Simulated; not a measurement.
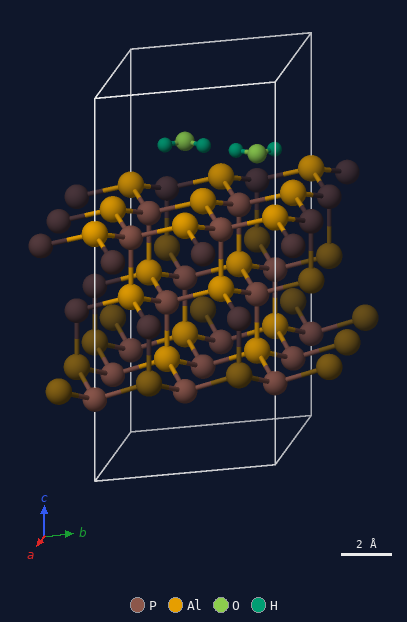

Figure 1. The input geometry (ball-and-stick view of the cell of the calculation, with the vacuum cut short, seen slightly off an axis; neighbours outside the cell are drawn fainter). An atom can appear more than once, as a periodic image.

**Run report: Al6P6H2O, geometry relaxation (part 1 of 3)**

Al6P6H2O (slab, 30 atoms in the cell), computed with DFT PBE+D3(BJ), scalar-relativistic, plane waves, PAW, no spin polarisation.

The structure derives from an entry of the Crystallography Open Database. The input holds or restrains some coordinates. Forces given for the steps count only the free coordinates. It belongs to a series of runs on one base structure; here: 2 H2O a cell, flat, over a hollow Al-P site.

**Input file**
```yaml
crystal:
  lattice:
    - [7.7102570176, 0.0, 0.0]
    - [-3.8551285088, 6.6772784469, 0.0]
    - [0.0, 0.0, 25.0823233045]
  atoms:
    - { symbol: P, position: [0.5, 0.0, 0.3189497202] }
    - { symbol: P, position: [0.5, 0.5, 0.3189497202] }
    - { symbol: P, position: [0.0, 0.0, 0.3189497202] }
    - { symbol: P, position: [0.0, 0.5, 0.3189497202] }
    - { symbol: Al, position: [0.1666666667, 0.8333333333, 0.3503234013] }
    - { symbol: Al, position: [0.1666666667, 0.3333333333, 0.3503234013] }
    - { symbol: Al, position: [0.6666666667, 0.8333333333, 0.3503234013] }
    - { symbol: Al, position: [0.6666666667, 0.3333333333, 0.3503234013] }
    - { symbol: P, position: [0.6666666667, 0.8333333333, 0.4444444445] }
    - { symbol: P, position: [0.6666666667, 0.3333333333, 0.4444444445] }
    - { symbol: P, position: [0.1666666667, 0.8333333333, 0.4444444445] }
    - { symbol: P, position: [0.1666666667, 0.3333333333, 0.4444444445] }
    - { symbol: Al, position: [0.3333333333, 0.6666666667, 0.4719224625] }
    - { symbol: Al, position: [0.3333333333, 0.1666666667, 0.4719224625] }
    - { symbol: Al, position: [0.8333333333, 0.6666666667, 0.4719224625] }
    - { symbol: Al, position: [0.8333333333, 0.1666666667, 0.4719224625] }
    - { symbol: P, position: [0.8333333333, 0.6666666667, 0.5706994719] }
    - { symbol: P, position: [0.8333333333, 0.1666666667, 0.5706994719] }
    - { symbol: P, position: [0.3333333333, 0.6666666667, 0.5706994719] }
    - { symbol: P, position: [0.3333333333, 0.1666666667, 0.5706994719] }
    - { symbol: Al, position: [0.5, 0.5, 0.5953354569] }
    - { symbol: Al, position: [0.5, 0.0, 0.5953354569] }
    - { symbol: Al, position: [0.0, 0.5, 0.5953354569] }
    - { symbol: Al, position: [0.0, 0.0, 0.5953354569] }
    - { symbol: O, position: [0.6666666667, 0.8333333333, 0.6790597584] }
    - { symbol: H, position: [0.5532210016, 0.693899106, 0.6790597584] }
    - { symbol: H, position: [0.602617663, 0.9171539921, 0.6790597584] }
    - { symbol: O, position: [1.1666666667, 1.3333333333, 0.6722820769] }
    - { symbol: H, position: [1.2947542529, 1.4620980018, 0.6722820769] }
    - { symbol: H, position: [1.2069341817, 1.2298519509, 0.6722820769] }
basis:
  ecutwfc: 420
kpoints:
  mp_grid: { grid: [3, 3, 1] }
hamiltonian:
  xc: pbe
  dispersion: d3bj
scf:
  occupations: { method: gaussian, width: 0.05 }
output:
  forces: true
  eigenvalues: true
relax:
  adjacent_minimum: "off"
  f_tol: 0.04
  max_steps: 100
  constraints: [{ sites: [0, 1, 2, 3, 4, 5, 6, 7, 8, 9, 10, 11] }]
efield:
  axis: 3
  dipole_correction: true
  ramp_width: 0.04
```

Run on 2 threads of Arm Neoverse V1, 24 GiB of memory available, shared host.

Run as:
```bash
dft run input.yaml --threads 2 --pin off --max-ram 5120MiB --backend cpu --events-out ev --progress --plain --runs-dir out
```

**Output**
```
Engine: dft, aarch64-unknown-linux-gnu
Pseudopotentials: kind: paw
Pseudopotential: P, paw, valence charge 5, recommended cutoff 420 eV (normal), P.paw
Pseudopotential: Al, paw, valence charge 3, recommended cutoff 420 eV (normal), Al.paw
Pseudopotential: O, paw, valence charge 6, recommended cutoff 420 eV (normal), O.paw
Pseudopotential: H, paw, valence charge 1, recommended cutoff 420 eV (normal), H.paw
Functional definition: PBE
  parameter kappa = 0.804
  parameter beta = 0.06672455060314922
  exchange = pbe_x(kappa = kappa, mu = beta*pi^2/3)
  correlation = pbe_c(beta = beta)
Crystal: 30 atoms, lattice volume = 1291.327 Å³
Basis set: ecut = 420 eV, 25145 PW (Γ), exchange–correlation on 108×108×360 points (8 copies of the dense FFT grid, shifted against one another)
Bands: 86, of which v1, the nominal top of the filled ones, is band 56 counted from 1 (55 counted from 0)
Symmetry: 1 space group operations
Space group: P1 (ITA 1), of the structure as read, at distance tolerance 1.1e-4 Å
k-points: 5 of 9 (time reversal used)
Non-local potential: P, projectors of the file, l = 0: 2, l = 1: 2, l = 2: 2
Non-local potential: Al, projectors of the file, l = 0: 2, l = 1: 2, l = 2: 1
Non-local potential: O, projectors of the file, l = 0: 2, l = 1: 2, l = 2: 1
Non-local potential: H, projectors of the file, l = 0: 2, l = 1: 1
PAW form: soft (Blöchl's): semilocal exchange-correlation on the pseudo side does not see the compensation charge
PAW one-centre angular grid: P, 110 points (default); XC on 64 Gauss nodes
PAW one-centre angular grid: Al, 110 points (default); XC on 64 Gauss nodes
PAW one-centre angular grid: O, 110 points (default); XC on 64 Gauss nodes
PAW one-centre angular grid: H, 110 points (default); XC on 64 Gauss nodes
Initial density: superposition of atomic densities (neutral atoms: chi_scale 0, normalization atom), corrected by the library's trained network
Initial wavefunctions: pseudopotential atomic-orbital guess
Functional: x = pbe(κ = 0.804, μ = 0.2195149727645171), c = pbe(β = 0.06672455060314922)
SCF iter   1: F=—  HF=-16727.237789 eV  |F-HF|=—  |Δ(HF+E_count)|=         —  Δρ=2.26e-3  dr2=3.48e-1  ethr=1.77e-3  p=0.773 e·Å  D=1.08e-1 V/Å  ΔV_dip=-2.72 eV  dr2_dipole=3.59e-2  V_vac-E_F(+/−)=3.54/6.26 eV  ⟨swp⟩=8.4  Hψ=2507  notcnv=0  defer=80
efield: sawtooth ramp at fractional position 0.9790 (placed from the atoms, in the widest stretch of the axis that holds none; the zero of the levels goes with the place), width 0.0400; the density the first Hamiltonian is built on has a dipole p = 0.773 e·Å; the dipole correction subtracts the counter field D = 1.08e-1 V/Å, which shifts the + side's vacuum level by -2.72 eV against the − side's; the planar-averaged density in the ramp window peaks in size at 1.7e-5 e/Å³
preconditioner: auto → LDOS  [insulator: Δε(μ)=0.121 eV  Ē_g=8.290 eV  σ=0.050 eV  W_gap=0.74  n_scr=134 (ndim 8)  ℏωp=10.7 eV  f_vac=0.526  D(μ)=10.46/eV (n_scr^D=50)  ε∞_Penn≈2.7  β→1.0]
SCF iter   2: F=—  HF=-16727.211771 eV  |F-HF|=—  |Δ(HF+E_count)|=   2.60e-2  Δρ=2.05e-3  dr2=8.45e-1  ethr=3.10e-4  p=0.797 e·Å  D=1.12e-1 V/Å  ΔV_dip=-2.80 eV  dr2_dipole=4.30e-1  V_vac-E_F(+/−)=3.48/6.28 eV  ⟨swp⟩=3.2  Hψ=745  notcnv=0  defer=104  recentre
SCF iter   3: F=—  HF=-16727.198498 eV  |F-HF|=—  |Δ(HF+E_count)|=   1.33e-2  Δρ=7.76e-4  dr2=3.49e-2  ethr=3.10e-4  p=0.775 e·Å  D=1.09e-1 V/Å  ΔV_dip=-2.72 eV  dr2_dipole=2.32e-3  V_vac-E_F(+/−)=3.51/6.24 eV  ⟨swp⟩=1.0  Hψ=326  notcnv=0  defer=104
SCF iter   4: F=—  HF=-16727.196819 eV  |F-HF|=—  |Δ(HF+E_count)|=   1.68e-3  Δρ=4.88e-4  dr2=2.33e-2  ethr=3.12e-5  p=0.783 e·Å  D=1.10e-1 V/Å  ΔV_dip=-2.75 eV  dr2_dipole=9.48e-3  V_vac-E_F(+/−)=3.49/6.24 eV  ⟨swp⟩=1.4  Hψ=415  notcnv=0  defer=104
SCF iter   5: F=—  HF=-16727.195596 eV  |F-HF|=—  |Δ(HF+E_count)|=   1.22e-3  Δρ=1.77e-4  dr2=1.33e-3  ethr=2.08e-5  p=0.778 e·Å  D=1.09e-1 V/Å  ΔV_dip=-2.74 eV  dr2_dipole=1.74e-4  V_vac-E_F(+/−)=3.49/6.23 eV  ⟨swp⟩=1.0  Hψ=348  notcnv=0  defer=104
SCF iter   6: F=—  HF=-16727.195526 eV  |F-HF|=—  |Δ(HF+E_count)|=   7.03e-5  Δρ=9.92e-5  dr2=6.31e-4  ethr=1.19e-6  p=0.778 e·Å  D=1.09e-1 V/Å  ΔV_dip=-2.74 eV  dr2_dipole=1.86e-4  V_vac-E_F(+/−)=3.49/6.23 eV  ⟨swp⟩=2.0  Hψ=546  notcnv=0  defer=104
SCF iter   7: F=—  HF=-16727.195530 eV  |F-HF|=—  |Δ(HF+E_count)|=   4.35e-6  Δρ=5.38e-5  dr2=2.55e-4  ethr=5.63e-7  p=0.779 e·Å  D=1.09e-1 V/Å  ΔV_dip=-2.74 eV  dr2_dipole=7.87e-5  V_vac-E_F(+/−)=3.49/6.23 eV  ⟨swp⟩=2.6  Hψ=570  notcnv=0  defer=104
SCF iter   8: F=-16727.195516 eV  HF=-16727.195531 eV  |F-HF|=1.51e-5  |Δ(HF+E_count)|=   1.53e-6  Δρ=2.57e-5  dr2=3.13e-5  ethr=3.57e-8  p=0.779 e·Å  D=1.09e-1 V/Å  ΔV_dip=-2.74 eV  dr2_dipole=3.73e-6  V_vac-E_F(+/−)=3.49/6.23 eV  ⟨swp⟩=20.2  Hψ=3431  notcnv=0
SCF 1 converged in 8 iterations: F = -16727.195516 eV  dr2 = 3.13e-5
  greatest PAW one-centre occupation: 0.871 electrons in one spin orbital (limit 2), on the O atom at site 24 (counted from 0), in its partial waves of l = 0
relax step   1: F+E_penalty+E_count = -16727.19551625 eV  Δ(F+E_penalty+E_count) = +0.000e0 eV  max|allowed force component| = 5.416e-1 eV/Å  Δτ_max = 0.0000 Å  (8 SCF iters, dr2 threshold 4.00e-5 eV, accepted)
Initial density: handed on by an earlier stage of this run
Initial wavefunctions: those handed on with the density
iter 1 solved again at ethr=3.64e-4 eV; its pass at ethr=3.10e-3 eV (dr2=4.08e-1 eV) is discarded
SCF iter   1: F=—  HF=-16727.500162 eV  |F-HF|=—  |Δ(HF+E_count)|=         —  Δρ=8.35e-3  dr2=4.17e-1  ethr=3.64e-4  p=0.779 e·Å  D=1.09e-1 V/Å  ΔV_dip=-2.74 eV  dr2_dipole=5.08e-2  V_vac-E_F(+/−)=3.51/6.25 eV  ⟨swp⟩=2.0  Hψ=1829  notcnv=0  defer=105
efield: sawtooth ramp at fractional position 0.9790 (handed on by an earlier solve), width 0.0400; the density the first Hamiltonian is built on has a dipole p = 0.779 e·Å; the dipole correction subtracts the counter field D = 1.09e-1 V/Å, which shifts the + side's vacuum level by -2.74 eV against the − side's; the planar-averaged density in the ramp window peaks in size at 2.2e-7 e/Å³
preconditioner: auto → LDOS  [insulator: Δε(μ)=0.122 eV  Ē_g=8.265 eV  σ=0.050 eV  W_gap=0.82  n_scr=134 (ndim 8)  ℏωp=10.7 eV  f_vac=0.526  D(μ)=10.26/eV (n_scr^D=38)  ε∞_Penn≈2.7  β→1.0]
SCF iter   2: F=—  HF=-16727.448963 eV  |F-HF|=—  |Δ(HF+E_count)|=   5.12e-2  Δρ=2.28e-3  dr2=2.18e-1  ethr=3.64e-4  p=0.688 e·Å  D=9.64e-2 V/Å  ΔV_dip=-2.42 eV  dr2_dipole=6.52e-2  V_vac-E_F(+/−)=3.84/6.26 eV  ⟨swp⟩=3.2  Hψ=882  notcnv=0  defer=105
SCF iter   3: F=—  HF=-16727.430559 eV  |F-HF|=—  |Δ(HF+E_count)|=   1.84e-2  Δρ=7.81e-4  dr2=2.28e-2  ethr=1.95e-4  p=0.686 e·Å  D=9.61e-2 V/Å  ΔV_dip=-2.41 eV  dr2_dipole=2.13e-3  V_vac-E_F(+/−)=3.82/6.23 eV  ⟨swp⟩=2.0  Hψ=769  notcnv=0  defer=105
SCF iter   4: F=—  HF=-16727.429481 eV  |F-HF|=—  |Δ(HF+E_count)|=   1.08e-3  Δρ=4.53e-4  dr2=2.61e-2  ethr=2.03e-5  p=0.690 e·Å  D=9.67e-2 V/Å  ΔV_dip=-2.42 eV  dr2_dipole=1.17e-2  V_vac-E_F(+/−)=3.82/6.25 eV  ⟨swp⟩=2.0  Hψ=467  notcnv=0  defer=105
SCF iter   5: F=—  HF=-16727.428875 eV  |F-HF|=—  |Δ(HF+E_count)|=   6.06e-4  Δρ=2.24e-4  dr2=2.65e-3  ethr=2.03e-5  p=0.683 e·Å  D=9.58e-2 V/Å  ΔV_dip=-2.40 eV  dr2_dipole=4.31e-4  V_vac-E_F(+/−)=3.84/6.24 eV  ⟨swp⟩=1.0  Hψ=325  notcnv=0  defer=105
SCF iter   6: F=—  HF=-16727.428612 eV  |F-HF|=—  |Δ(HF+E_count)|=   2.63e-4  Δρ=9.97e-5  dr2=6.40e-4  ethr=2.37e-6  p=0.681 e·Å  D=9.55e-2 V/Å  ΔV_dip=-2.39 eV  dr2_dipole=1.39e-4  V_vac-E_F(+/−)=3.84/6.24 eV  ⟨swp⟩=2.2  Hψ=528  notcnv=0  defer=105
SCF iter   7: F=—  HF=-16727.428558 eV  |F-HF|=—  |Δ(HF+E_count)|=   5.35e-5  Δρ=4.89e-5  dr2=7.59e-5  ethr=5.72e-7  p=0.681 e·Å  D=9.54e-2 V/Å  ΔV_dip=-2.39 eV  dr2_dipole=4.08e-6  V_vac-E_F(+/−)=3.84/6.24 eV  ⟨swp⟩=2.0  Hψ=473  notcnv=0  defer=105
SCF iter   8: F=—  HF=-16727.428568 eV  |F-HF|=—  |Δ(HF+E_count)|=   9.67e-6  Δρ=2.65e-5  dr2=3.14e-5  ethr=1.64e-8  p=0.681 e·Å  D=9.54e-2 V/Å  ΔV_dip=-2.39 eV  dr2_dipole=4.90e-6  V_vac-E_F(+/−)=3.84/6.24 eV  ⟨swp⟩=20.0  Hψ=3005  notcnv=0
SCF iter   9: F=-16727.428563 eV  HF=-16727.428573 eV  |F-HF|=9.87e-6  |Δ(HF+E_count)|=   4.55e-6  Δρ=1.63e-5  dr2=1.45e-5  ethr=1.64e-8  p=0.681 e·Å  D=9.55e-2 V/Å  ΔV_dip=-2.39 eV  dr2_dipole=3.28e-6  V_vac-E_F(+/−)=3.84/6.24 eV  ⟨swp⟩=9.2  Hψ=1831  notcnv=0
SCF 2 converged in 9 iterations: F = -16727.428563 eV  dr2 = 1.45e-5
  greatest PAW one-centre occupation: 0.871 electrons in one spin orbital (limit 2), on the O atom at site 27 (counted from 0), in its partial waves of l = 0
relax step   2: F+E_penalty+E_count = -16727.42856281 eV  Δ(F+E_penalty+E_count) = -2.330e-1 eV  max|allowed force component| = 6.619e-1 eV/Å  Δτ_max = 0.1949 Å  (9 SCF iters, dr2 threshold 1.83e-5 eV, accepted)
[... from here on the SCF iterations and repeated set-up lines of each step are left out, up to the last step ...]
SCF 3 converged in 9 iterations: F = -16727.593301 eV  dr2 = 1.82e-5
relax step   3: F+E_penalty+E_count = -16727.59330149 eV  Δ(F+E_penalty+E_count) = -1.647e-1 eV  max|allowed force component| = 6.701e-1 eV/Å  Δτ_max = 0.1978 Å  (9 SCF iters, dr2 threshold 2.74e-5 eV, accepted)
SCF 4 converged in 8 iterations: F = -16727.761363 eV  dr2 = 6.66e-5
relax step   4: F+E_penalty+E_count = -16727.76136257 eV  Δ(F+E_penalty+E_count) = -1.681e-1 eV  max|allowed force component| = 9.530e-1 eV/Å  Δτ_max = 0.1954 Å  (8 SCF iters, dr2 threshold 1.00e-4 eV, accepted)
SCF 5 converged in 9 iterations: F = -16727.945662 eV  dr2 = 5.71e-5
relax step   5: F+E_penalty+E_count = -16727.94566192 eV  Δ(F+E_penalty+E_count) = -1.843e-1 eV  max|allowed force component| = 1.332e0 eV/Å  Δτ_max = 0.1931 Å  (9 SCF iters, dr2 threshold 1.00e-4 eV, accepted)
SCF 6 converged in 9 iterations: F = -16728.144719 eV  dr2 = 3.51e-5
relax step   6: F+E_penalty+E_count = -16728.14471879 eV  Δ(F+E_penalty+E_count) = -1.991e-1 eV  max|allowed force component| = 1.749e0 eV/Å  Δτ_max = 0.1938 Å  (9 SCF iters, dr2 threshold 1.00e-4 eV, accepted)
SCF 7 converged in 8 iterations: F = -16728.386770 eV  dr2 = 6.42e-5
relax step   7: F+E_penalty+E_count = -16728.38676994 eV  Δ(F+E_penalty+E_count) = -2.421e-1 eV  max|allowed force component| = 1.776e0 eV/Å  Δτ_max = 0.1964 Å  (8 SCF iters, dr2 threshold 1.00e-4 eV, accepted)
SCF 8 converged in 9 iterations: F = -16728.670692 eV  dr2 = 5.33e-5
relax step   8: F+E_penalty+E_count = -16728.67069222 eV  Δ(F+E_penalty+E_count) = -2.839e-1 eV  max|allowed force component| = 1.606e0 eV/Å  Δτ_max = 0.1944 Å  (9 SCF iters, dr2 threshold 1.00e-4 eV, accepted)
SCF 9 converged in 9 iterations: F = -16728.841185 eV  dr2 = 3.32e-5
relax step   9: F+E_penalty+E_count = -16728.84118544 eV  Δ(F+E_penalty+E_count) = -1.705e-1 eV  max|allowed force component| = 1.138e0 eV/Å  Δτ_max = 0.1952 Å  (9 SCF iters, dr2 threshold 1.00e-4 eV, accepted)
SCF 10 converged in 7 iterations: F = -16728.942798 eV  dr2 = 3.48e-5
relax step  10: F+E_penalty+E_count = -16728.94279791 eV  Δ(F+E_penalty+E_count) = -1.016e-1 eV  max|allowed force component| = 9.036e-1 eV/Å  Δτ_max = 0.1954 Å  (7 SCF iters, dr2 threshold 1.00e-4 eV, accepted)
SCF 11 converged in 7 iterations: F = -16729.004702 eV  dr2 = 5.69e-5
relax step  11: F+E_penalty+E_count = -16729.00470223 eV  Δ(F+E_penalty+E_count) = -6.190e-2 eV  max|allowed force component| = 5.696e-1 eV/Å  Δτ_max = 0.1921 Å  (7 SCF iters, dr2 threshold 1.00e-4 eV, accepted)
SCF 12 converged in 5 iterations: F = -16729.048751 eV  dr2 = 4.83e-5
relax step  12: F+E_penalty+E_count = -16729.04875147 eV  Δ(F+E_penalty+E_count) = -4.405e-2 eV  max|allowed force component| = 4.884e-1 eV/Å  Δτ_max = 0.1951 Å  (5 SCF iters, dr2 threshold 1.00e-4 eV, accepted)
SCF 13 converged in 5 iterations: F = -16729.096082 eV  dr2 = 8.76e-5
relax step  13: F+E_penalty+E_count = -16729.09608195 eV  Δ(F+E_penalty+E_count) = -4.733e-2 eV  max|allowed force component| = 6.415e-1 eV/Å  Δτ_max = 0.1957 Å  (5 SCF iters, dr2 threshold 9.48e-5 eV, accepted)
SCF 14 converged in 7 iterations: F = -16729.169158 eV  dr2 = 1.99e-5
relax step  14: F+E_penalty+E_count = -16729.16915808 eV  Δ(F+E_penalty+E_count) = -7.308e-2 eV  max|allowed force component| = 6.534e-1 eV/Å  Δτ_max = 0.1952 Å  (7 SCF iters, dr2 threshold 1.00e-4 eV, accepted)
SCF 15 converged in 6 iterations: F = -16729.253698 eV  dr2 = 4.19e-5
relax step  15: F+E_penalty+E_count = -16729.25369762 eV  Δ(F+E_penalty+E_count) = -8.454e-2 eV  max|allowed force component| = 5.511e-1 eV/Å  Δτ_max = 0.1912 Å  (6 SCF iters, dr2 threshold 1.00e-4 eV, accepted)
SCF 16 converged in 6 iterations: F = -16729.349855 eV  dr2 = 6.34e-5
relax step  16: F+E_penalty+E_count = -16729.34985457 eV  Δ(F+E_penalty+E_count) = -9.616e-2 eV  max|allowed force component| = 4.595e-1 eV/Å  Δτ_max = 0.1952 Å  (6 SCF iters, dr2 threshold 1.00e-4 eV, accepted)
SCF 17 converged in 7 iterations: F = -16729.417720 eV  dr2 = 3.54e-5
relax step  17: F+E_penalty+E_count = -16729.41771965 eV  Δ(F+E_penalty+E_count) = -6.787e-2 eV  max|allowed force component| = 2.601e-1 eV/Å  Δτ_max = 0.1946 Å  (7 SCF iters, dr2 threshold 1.00e-4 eV, accepted)
SCF 18 converged in 7 iterations: F = -16729.454065 eV  dr2 = 1.22e-5
relax step  18: F+E_penalty+E_count = -16729.45406487 eV  Δ(F+E_penalty+E_count) = -3.635e-2 eV  max|allowed force component| = 3.256e-1 eV/Å  Δτ_max = 0.1960 Å  (7 SCF iters, dr2 threshold 2.17e-5 eV, accepted)
SCF 19 converged in 8 iterations: F = -16729.472955 eV  dr2 = 2.32e-5
relax step  19: F+E_penalty+E_count = -16729.47295507 eV  Δ(F+E_penalty+E_count) = -1.889e-2 eV  max|allowed force component| = 3.635e-1 eV/Å  Δτ_max = 0.1941 Å  (8 SCF iters, dr2 threshold 3.40e-5 eV, accepted)
SCF 20 converged in 5 iterations: F = -16729.483209 eV  dr2 = 5.39e-5
relax step  20: F+E_penalty+E_count = -16729.48320928 eV  Δ(F+E_penalty+E_count) = -1.025e-2 eV  max|allowed force component| = 2.259e-1 eV/Å  Δτ_max = 0.1970 Å  (5 SCF iters, dr2 threshold 1.00e-4 eV, accepted)
SCF 21 converged in 7 iterations: F = -16729.491194 eV  dr2 = 9.76e-6
relax step  21: F+E_penalty+E_count = -16729.49119406 eV  Δ(F+E_penalty+E_count) = -7.985e-3 eV  max|allowed force component| = 2.717e-1 eV/Å  Δτ_max = 0.1436 Å  (7 SCF iters, dr2 threshold 1.97e-5 eV, accepted)
SCF 22 converged in 6 iterations: F = -16729.497754 eV  dr2 = 1.46e-5
relax step  22: F+E_penalty+E_count = -16729.49775351 eV  Δ(F+E_penalty+E_count) = -6.559e-3 eV  max|allowed force component| = 7.112e-2 eV/Å  Δτ_max = 0.1875 Å  (6 SCF iters, dr2 threshold 2.85e-5 eV, accepted)
SCF 23 converged in 10 iterations: F = -16729.501885 eV  dr2 = 6.70e-8
relax step  23: F+E_penalty+E_count = -16729.50188505 eV  Δ(F+E_penalty+E_count) = -4.132e-3 eV  max|allowed force component| = 3.615e-1 eV/Å  Δτ_max = 0.1950 Å  (10 SCF iters, accepted)
SCF 24 converged in 8 iterations: F = -16729.505783 eV  dr2 = 1.62e-6
```

Cost: the PBE+D3(BJ) relaxation behind this (30 atoms in its input) took 27 min of wall time on 2 threads of Arm Neoverse V1. The machine was shared, so the time is rough. The program was a development build.
